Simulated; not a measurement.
## Geometry relaxation, with input and output: Sn$_{16}$BO$_{32}$ (part 3 of 3)

Sn$_{16}$BO$_{32}$ (defect cell, 49 atoms in the cell); DFT PBE, scalar-relativistic, plane waves, PAW, spin-polarised; cutoff 420 eV, 1×2×2 k-mesh, Gaussian smearing of 0.05 eV, collinear spins. The structure derives from a Materials Project entry.

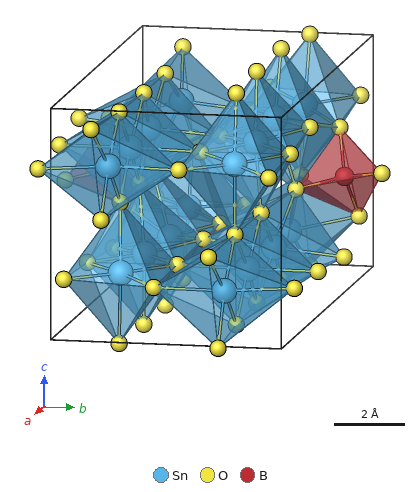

The geometry at step 6 of the log (polyhedral view of the cell of the calculation, seen slightly off an axis; polyhedra are completed across the faces of the cell).

### Trajectory as extended XYZ (Å, eV, eV/Å), 4 of the 8 frames kept, from step=1 to step=8
```
49
Lattice="12.9956 0.0000 0.0000 0.0000 6.8289 0.0000 0.0000 0.0000 6.8280" Properties=species:S:1:pos:R:3:forces:R:3 step=1 energy=-114692.41453
Sn    0.0000    5.1217    1.6824   -0.4848   0.0218   0.1263
Sn    3.2367    1.6855    5.0954   -1.3424   2.1978   1.6243
Sn    6.4978    5.1217    1.6824    1.9815  -0.0893  -0.9645
Sn    9.7467    1.7072    5.0965    0.2230  -0.0021   0.0799
Sn    0.0000    1.7072    5.1456   -0.7015   0.0339   0.0032
Sn    3.2779    5.0776    1.6856   -2.3403  -0.7661  -0.9105
Sn    6.4978    1.7072    5.1456    1.9083   0.1691   1.0743
Sn    9.7467    5.1217    1.7316    0.2668   0.0196  -0.0764
Sn    1.6244    1.7072    1.7070   -1.5647   0.5031  -0.1323
Sn    8.1222    1.7072    1.7070    0.7745   0.1393  -0.0398
Sn    4.8605    5.1063    5.1299    1.5851  -1.6026   1.6860
Sn   11.3711    5.1217    5.1210   -0.1512  -0.0158  -0.0095
Sn    4.8738    1.7073    1.6853    1.2021   1.4018  -1.9399
Sn   11.3711    1.7072    1.7070   -0.1539  -0.0189  -0.0029
Sn    1.6244    5.1217    5.1210   -1.5433  -0.6195  -0.0347
Sn    8.1222    5.1217    5.1210    0.5367   0.0408   0.0519
O     1.6421    1.7072    6.4423    0.3422  -0.0813   0.0028
O     4.9001    5.1338    2.9821   -0.1180   0.0178   0.7011
O     8.1399    1.7072    6.4423   -0.2688  -0.0083  -0.0199
O    11.3888    5.1217    3.0283    0.0226  -0.0068   0.0285
O     3.2489    3.0287    1.7347    0.3413  -0.4577   0.1287
O     9.7467    3.0287    1.7347   -0.1083   0.0349  -0.0297
O     0.0000    6.4431    5.1488    0.2480   0.0713  -0.0320
O     6.4635    6.4371    5.1673    0.1155   0.1394  -0.2130
O     1.6068    5.1217    3.0283    0.7360   0.0853  -0.0906
O     4.8557    1.7072    6.4423   -0.2865  -0.0517  -0.4083
O     8.1046    5.1217    3.0283   -0.3412   0.0386   0.0582
O    11.3535    1.7072    6.4423    0.0989   0.0087   0.0252
O     3.2463    0.3877    1.7410    0.0899  -0.5916   0.3209
O     9.7467    0.3858    1.7347   -0.0939  -0.0268  -0.0273
O     0.0000    3.8003    5.1488    0.2204  -0.0445  -0.0287
O     6.4978    3.8003    5.1488   -0.4105   0.0057  -0.1649
O     0.0000    3.0287    1.6793    0.2430   0.0139   0.0365
O     6.4978    3.0287    1.6793   -0.3807   0.1123   0.1256
O     3.2768    6.4479    5.1174   -0.5924   0.0800  -0.1342
O     9.7467    6.4431    5.0933   -0.1134   0.0227   0.0270
O     0.0000    0.3858    1.6793    0.2194  -0.0245   0.0356
O     6.5043    0.4099    1.6701   -0.3416  -0.5947   0.1545
O     3.2489    3.8003    5.0933    0.2690  -0.0093  -0.1338
O     9.7467    3.8003    5.0933   -0.1137  -0.0221   0.0307
O     1.6421    5.1217    0.3858    0.3960   0.0558  -0.0712
O     4.9342    1.7055    3.8001   -0.5007  -0.2273  -0.2935
O     8.1399    5.1217    0.3858   -0.3049   0.0139  -0.0119
O    11.3888    1.7072    3.7998    0.0478   0.0054  -0.0259
O     1.6068    1.7072    3.7998    0.4385  -0.1078  -0.0931
O     4.8557    5.1217    0.3858    0.0434   0.0822  -0.0810
O     8.1046    1.7072    3.7998   -0.2916  -0.0353  -0.0110
O    11.3535    5.1217    0.3858    0.1005  -0.0101  -0.0313
B     4.2838    0.0233    3.4608    0.0979   0.0994  -0.3093
49
Lattice="12.9956 0.0000 0.0000 0.0000 6.8289 0.0000 0.0000 0.0000 6.8280" Properties=species:S:1:pos:R:3:forces:R:3 step=3 energy=-114695.13071
Sn   -0.0446    5.1157    1.6946   -0.1282  -0.0441   0.0270
Sn    3.1173    1.8850    5.2323    0.0376  -0.2031  -0.2045
Sn    6.6061    5.1320    1.6667   -0.0845   0.2870   0.1038
Sn    9.7698    1.6994    5.1150   -0.0176  -0.0107   0.0040
Sn   -0.0668    1.7061    5.1546    0.0833  -0.0743  -0.1551
Sn    3.1370    4.9608    1.6147    0.2288   0.0630  -0.0320
Sn    6.6054    1.6931    5.1421   -0.0354  -0.2328  -0.1759
Sn    9.7777    5.1231    1.7099   -0.0490  -0.0249  -0.0114
Sn    1.5358    1.6882    1.7696    0.0865   0.1210   0.3868
Sn    8.1826    1.7070    1.7091    0.0087  -0.0761   0.0938
Sn    4.9706    5.0566    5.2832    0.1014  -0.0963  -0.0564
Sn   11.3492    5.1175    5.1151   -0.0385   0.0035   0.0183
Sn    4.9743    1.7851    1.5087    0.0210   0.1081   0.2601
Sn   11.3542    1.7056    1.7208   -0.0082   0.0810   0.0133
Sn    1.5175    5.1164    5.0670    0.2891   0.1263  -0.2075
Sn    8.1854    5.1106    5.1068   -0.0542   0.0671  -0.0975
O     1.5468    1.7167    6.5207    0.2332  -0.1785   0.0561
O     4.8547    5.1887    3.0298   -0.9445   3.3389   1.3180
O     8.1714    1.7033    6.4601    0.0215   0.0081   0.0256
O    11.3727    5.1144    3.0380   -0.0276   0.0118  -0.0571
O     3.2459    2.9173    1.7084   -0.0422   0.2899  -0.1275
O     9.7600    3.0443    1.7193   -0.0281  -0.0774   0.0168
O    -0.0402    6.4587    5.1124    0.0562  -0.0537  -0.0175
O     6.5525    6.4331    5.1284   -0.2056   0.0613   0.0427
O     1.6147    5.1141    2.9913   -0.2596  -0.1274   0.0459
O     4.8764    1.7539    6.3146   -0.0244  -0.0778   0.3104
O     8.1455    5.1344    3.0289    0.0700  -0.0260  -0.0239
O    11.3448    1.7062    6.4724    0.0367  -0.0139  -0.0882
O     3.2946    0.3284    1.9367    1.9414  -1.0732   2.3231
O     9.7607    0.3711    1.7175    0.0064   0.0469   0.0064
O    -0.0404    3.7808    5.1165    0.0179   0.0617  -0.0150
O     6.5566    3.7682    5.1157   -0.0927  -0.1223  -0.0738
O    -0.0225    3.0343    1.7238   -0.0468   0.0391   0.0083
O     6.5655    3.0649    1.6808   -0.1419  -0.0480   0.1123
O     3.2480    6.5221    4.9455    2.0226   0.9134  -2.3771
O     9.7565    6.4512    5.1090    0.0599  -0.0493  -0.0057
O    -0.0351    0.3636    1.7268    0.0767  -0.0258   0.0050
O     6.5321    0.3877    1.6743   -0.1141   0.1542  -0.0124
O     3.2498    3.9199    5.1242   -0.1845  -0.3218   0.0466
O     9.7592    3.7768    5.1075   -0.0124   0.0743  -0.0157
O     1.5650    5.1202    0.3214    0.1873   0.1804  -0.0260
O     4.8488    1.6083    3.7557   -1.0156  -3.6920  -1.0415
O     8.1771    5.1247    0.3554    0.0421  -0.0094   0.0126
O    11.3688    1.7057    3.7966   -0.0651  -0.0129   0.0653
O     1.5903    1.7307    3.8500   -0.1342   0.1225  -0.0245
O     4.8719    5.1090    0.4803   -0.0311  -0.0048  -0.2392
O     8.1480    1.6916    3.7883    0.0056   0.0336  -0.0346
O    11.3635    5.1140    0.3658    0.0064   0.0138   0.0703
B     4.2703    0.0113    3.4413   -1.8544   0.4701  -0.2527
49
Lattice="12.9956 0.0000 0.0000 0.0000 6.8289 0.0000 0.0000 0.0000 6.8280" Properties=species:S:1:pos:R:3:forces:R:3 step=6 energy=-114698.35077
Sn   -0.0526    5.1312    1.6390   -0.1608   0.0631  -0.0820
Sn    3.1495    1.8123    5.2726   -0.0491  -0.0073   0.1011
Sn    6.5666    5.2668    1.7271    0.2613  -0.1782  -0.3394
Sn    9.7605    1.6749    5.1331    0.0927  -0.0602   0.0062
Sn   -0.0494    1.7004    5.1795   -0.1999  -0.0285   0.1022
Sn    3.1555    5.0035    1.5668   -0.2510   0.0958  -0.0988
Sn    6.5666    1.5624    5.1051    0.2702   0.1612   0.3243
Sn    9.7580    5.1575    1.6907    0.1392   0.0783   0.0054
Sn    1.5665    1.6964    1.8358   -0.3515   0.1163  -0.1301
Sn    8.1849    1.7703    1.7083    0.2129   0.2283  -0.0159
Sn    4.9777    4.9663    5.2247    0.2609  -0.1059   0.1826
Sn   11.3681    5.1036    5.0835   -0.0645   0.0569  -0.0561
Sn    4.9822    1.8555    1.6063    0.2827   0.1197  -0.1524
Sn   11.3667    1.7311    1.7377   -0.0499  -0.0905   0.0346
Sn    1.5715    5.1344    4.9937   -0.3705  -0.1414   0.1076
Sn    8.1818    5.0614    5.1198    0.2125  -0.1837   0.0216
O     1.6146    1.5332    6.5688    0.0202   0.1541   0.0237
O     4.8142    5.5487    3.1301   -0.2780   0.2896   0.1749
O     8.1447    1.7448    6.4469    0.0570   0.0715  -0.0268
O    11.3654    5.1120    2.9995    0.0394  -0.0191   0.0584
O     3.2646    2.9776    1.7270   -0.0388  -0.2556   0.0284
O     9.7788    3.0745    1.7346   -0.1008  -0.0350  -0.0157
O    -0.0270    6.4519    5.0248    0.1112   0.0091   0.0314
O     6.5429    6.3235    5.3094   -0.1586   0.2700  -0.3989
O     1.5791    5.0040    2.9260    0.2402   0.1226   0.1187
O     4.8723    1.6925    6.3982   -0.0808   0.0259  -0.2610
O     8.1658    5.2198    3.0426   -0.2203   0.0393   0.0497
O    11.3498    1.6821    6.4811    0.0862   0.0177  -0.0198
O     3.3167    0.2762    2.1180    0.2891  -0.1080   0.5148
O     9.7650    0.4130    1.6960   -0.0463  -0.0277  -0.0161
O    -0.0064    3.7900    5.1581    0.0053  -0.0203   0.0449
O     6.5182    3.6604    4.9524   -0.0882   0.0951   0.1108
O    -0.0113    3.0455    1.6618    0.0460  -0.0507  -0.0227
O     6.5179    3.1669    1.8827   -0.0750  -0.0755  -0.1248
O     3.3307    6.5399    4.7181    0.1901   0.1432  -0.5337
O     9.7651    6.4200    5.1286   -0.0653   0.0248   0.0165
O    -0.0321    0.3792    1.7946    0.1232   0.0202  -0.0079
O     6.5567    0.5090    1.5244   -0.2770  -0.3774   0.3782
O     3.2599    3.8420    5.0971    0.0058   0.2338  -0.0115
O     9.7790    3.7582    5.0893   -0.0956   0.0400   0.0175
O     1.6201    5.2955    0.2619    0.0581  -0.1686  -0.0145
O     4.8156    1.2660    3.6946   -0.2608  -0.1983  -0.1887
O     8.1418    5.0861    0.3806    0.0490  -0.0748   0.0248
O    11.3660    1.7201    3.8218    0.0578   0.0206  -0.0552
O     1.5922    1.8226    3.9016    0.1158  -0.1400  -0.1260
O     4.8688    5.1232    0.4368   -0.0211   0.0044   0.1949
O     8.1621    1.6137    3.7857   -0.1721  -0.0501  -0.0408
O    11.3443    5.1519    0.3391    0.1193  -0.0228   0.0318
B     4.0557   -0.0004    3.4121    0.1293  -0.0823   0.0337
49
Lattice="12.9956 0.0000 0.0000 0.0000 6.8289 0.0000 0.0000 0.0000 6.8280" Properties=species:S:1:pos:R:3:forces:R:3 step=8 energy=-114698.48982
Sn   -0.0508    5.1262    1.6472   -0.0064   0.0043   0.0004
Sn    3.1493    1.8364    5.2329    0.0274  -0.0315  -0.0446
Sn    6.5806    5.2266    1.7050   -0.0004  -0.0027  -0.0118
Sn    9.7680    1.6797    5.1248    0.0078  -0.0026  -0.0020
Sn   -0.0510    1.7019    5.1796   -0.0042  -0.0044   0.0014
Sn    3.1497    4.9919    1.5955    0.0227   0.0276   0.0416
Sn    6.5806    1.6013    5.1223   -0.0022   0.0031   0.0130
Sn    9.7680    5.1482    1.7024    0.0084   0.0016   0.0016
Sn    1.5524    1.7075    1.8119    0.0009   0.0147  -0.0070
Sn    8.1839    1.7655    1.7117    0.0121   0.0004   0.0029
Sn    4.9842    5.0084    5.2500   -0.0268   0.0480  -0.0333
Sn   11.3607    5.1166    5.0935    0.0006   0.0030  -0.0012
Sn    4.9840    1.8196    1.5777   -0.0231  -0.0458   0.0253
Sn   11.3604    1.7114    1.7335   -0.0001  -0.0027   0.0025
Sn    1.5530    5.1208    5.0156   -0.0031  -0.0139   0.0065
Sn    8.1841    5.0622    5.1155    0.0100   0.0034  -0.0020
O     1.6205    1.5956    6.5486   -0.0036  -0.0023   0.0054
O     4.8046    5.5467    3.1522    0.0027  -0.0273  -0.0067
O     8.1587    1.7490    6.4544    0.0000   0.0023   0.0038
O    11.3736    5.1195    3.0137    0.0023  -0.0030  -0.0004
O     3.2705    2.9518    1.7267    0.0001   0.0008   0.0043
O     9.7776    3.0638    1.7347   -0.0033   0.0003  -0.0007
O    -0.0213    6.4540    5.0625    0.0020   0.0017   0.0004
O     6.5479    6.3650    5.2224    0.0029  -0.0011  -0.0040
O     1.5850    5.0224    2.9506   -0.0019  -0.0002  -0.0026
O     4.8625    1.6876    6.3659   -0.0018  -0.0014  -0.0014
O     8.1540    5.1814    3.0391   -0.0014  -0.0015   0.0031
O    11.3510    1.6803    6.4773   -0.0010   0.0004   0.0028
O     3.3305    0.2608    2.1321   -0.0020   0.0120  -0.0297
O     9.7554    0.3991    1.7042   -0.0039   0.0063  -0.0021
O    -0.0246    3.7873    5.1624   -0.0011  -0.0012   0.0005
O     6.5132    3.6929    5.0090    0.0020  -0.0060  -0.0017
O    -0.0251    3.0409    1.6652    0.0006  -0.0012  -0.0009
O     6.5132    3.1350    1.8187    0.0017   0.0046   0.0010
O     3.3312    6.5676    4.6955   -0.0042  -0.0096   0.0282
O     9.7557    6.4288    5.1230   -0.0065  -0.0049   0.0018
O    -0.0216    0.3739    1.7648    0.0021   0.0008  -0.0003
O     6.5480    0.4630    1.6044   -0.0007  -0.0012   0.0045
O     3.2708    3.8761    5.0988    0.0026   0.0002  -0.0006
O     9.7778    3.7642    5.0924   -0.0025  -0.0020   0.0007
O     1.6212    5.2327    0.2789   -0.0016   0.0015  -0.0042
O     4.8053    1.2813    3.6746   -0.0012   0.0286   0.0098
O     8.1588    5.0791    0.3729   -0.0015  -0.0028  -0.0052
O    11.3736    1.7083    3.8133    0.0008   0.0038  -0.0001
O     1.5853    1.8057    3.8769   -0.0036  -0.0002   0.0013
O     4.8626    5.1387    0.4617   -0.0028   0.0054   0.0016
O     8.1540    1.6471    3.7881   -0.0012  -0.0002  -0.0024
O    11.3508    5.1477    0.3497    0.0006  -0.0004  -0.0025
B     4.0678   -0.0001    3.4136    0.0015  -0.0049   0.0029
```

The run was set up as follows.

### Input file
```yaml
crystal:
  lattice:
    - [12.995588, 0.0, 0.0]
    - [0.0, 6.82894, 0.0]
    - [0.0, 0.0, 6.828042]
  atoms:
    - { symbol: Sn, position: [0.0, 0.75, 0.246401] }
    - { symbol: Sn, position: [0.2490605365, 0.2468140404, 0.7462435769] }
    - { symbol: Sn, position: [0.5, 0.75, 0.246401] }
    - { symbol: Sn, position: [0.75, 0.25, 0.746401] }
    - { symbol: Sn, position: [0.0, 0.25, 0.753599] }
    - { symbol: Sn, position: [0.2522283933, 0.7435396992, 0.2468609747] }
    - { symbol: Sn, position: [0.5, 0.25, 0.753599] }
    - { symbol: Sn, position: [0.75, 0.75, 0.253599] }
    - { symbol: Sn, position: [0.125, 0.25, 0.25] }
    - { symbol: Sn, position: [0.625, 0.25, 0.25] }
    - { symbol: Sn, position: [0.3740129597, 0.7477514646, 0.751303561] }
    - { symbol: Sn, position: [0.875, 0.75, 0.75] }
    - { symbol: Sn, position: [0.3750341488, 0.2500098845, 0.2468136531] }
    - { symbol: Sn, position: [0.875, 0.25, 0.25] }
    - { symbol: Sn, position: [0.125, 0.75, 0.75] }
    - { symbol: Sn, position: [0.625, 0.75, 0.75] }
    - { symbol: O, position: [0.126361, 0.25, 0.943504] }
    - { symbol: O, position: [0.3770587667, 0.7517654278, 0.4367455868], spin: 0.5 }
    - { symbol: O, position: [0.626361, 0.25, 0.943504] }
    - { symbol: O, position: [0.876361, 0.75, 0.443504] }
    - { symbol: O, position: [0.25, 0.443505, 0.25406] }
    - { symbol: O, position: [0.75, 0.443505, 0.25406] }
    - { symbol: O, position: [0.0, 0.943505, 0.75406] }
    - { symbol: O, position: [0.4973584224, 0.9426209305, 0.7567834518] }
    - { symbol: O, position: [0.123639, 0.75, 0.443504] }
    - { symbol: O, position: [0.373639, 0.25, 0.943504] }
    - { symbol: O, position: [0.623639, 0.75, 0.443504] }
    - { symbol: O, position: [0.873639, 0.25, 0.943504] }
    - { symbol: O, position: [0.2497975421, 0.0567793967, 0.2549717328], spin: 0.5 }
    - { symbol: O, position: [0.75, 0.056495, 0.25406] }
    - { symbol: O, position: [0.0, 0.556495, 0.75406] }
    - { symbol: O, position: [0.5, 0.556495, 0.75406] }
    - { symbol: O, position: [0.0, 0.443505, 0.24594] }
    - { symbol: O, position: [0.5, 0.443505, 0.24594] }
    - { symbol: O, position: [0.2521489649, 0.9442008505, 0.7494700351], spin: 0.5 }
    - { symbol: O, position: [0.75, 0.943505, 0.74594] }
    - { symbol: O, position: [0.0, 0.056495, 0.24594] }
    - { symbol: O, position: [0.5005039916, 0.0600211592, 0.2445978556] }
    - { symbol: O, position: [0.25, 0.556495, 0.74594] }
    - { symbol: O, position: [0.75, 0.556495, 0.74594] }
    - { symbol: O, position: [0.126361, 0.75, 0.056496] }
    - { symbol: O, position: [0.379682669, 0.2497484518, 0.556539298], spin: 0.5 }
    - { symbol: O, position: [0.626361, 0.75, 0.056496] }
    - { symbol: O, position: [0.876361, 0.25, 0.556496] }
    - { symbol: O, position: [0.123639, 0.25, 0.556496] }
    - { symbol: O, position: [0.373639, 0.75, 0.056496] }
    - { symbol: O, position: [0.623639, 0.25, 0.556496] }
    - { symbol: O, position: [0.873639, 0.75, 0.056496] }
    - { symbol: B, position: [0.3296353767, 0.0034118897, 0.5068491228], spin: 0.5 }
magnetization:
  spin_polarized: true
basis:
  ecutwfc: 420
  fft_grid_basis: typed
kpoints:
  mp_grid: { grid: [1, 2, 2] }
hamiltonian:
  xc: pbe
  pseudopotentials: { kind: paw }
scf:
  occupations: { method: gaussian, width: 0.05 }
output:
  forces: true
  stress: false
  eigenvalues: false
  bader: false
  write_density: false
  volumetric_format: npy
  populations: true
relax:
  adjacent_minimum: "off"
  max_steps: 30
  f_tol: 0.05
```

Run as:
```bash
dft run input.yaml --threads 4 --pin off --max-ram 10240MiB --backend cpu --events-out ev --progress --plain --runs-dir out
```

### Results in brief

- outcome: converged
- electrons treated: 419
- free energy: −114698.4898 eV
- Fermi energy: 11.948 eV
- net moment of the cell: 0.00 μB
- integrated absolute moment: 0.00 μB
- final volume: 605.96 Å³
- largest force (length of the vector) at the end: 0.064 eV/Å
- hardware: 4 threads of Arm Neoverse V2, 24 GiB of memory available, shared host
- wall time: 3.6 min (CPU time 14 min)
- peak memory: 3.2 GiB

### Remarks

The program warns: starting moments were lost or changed. The k-point mesh may be coarse for a cell of this size, so the results may not be converged.
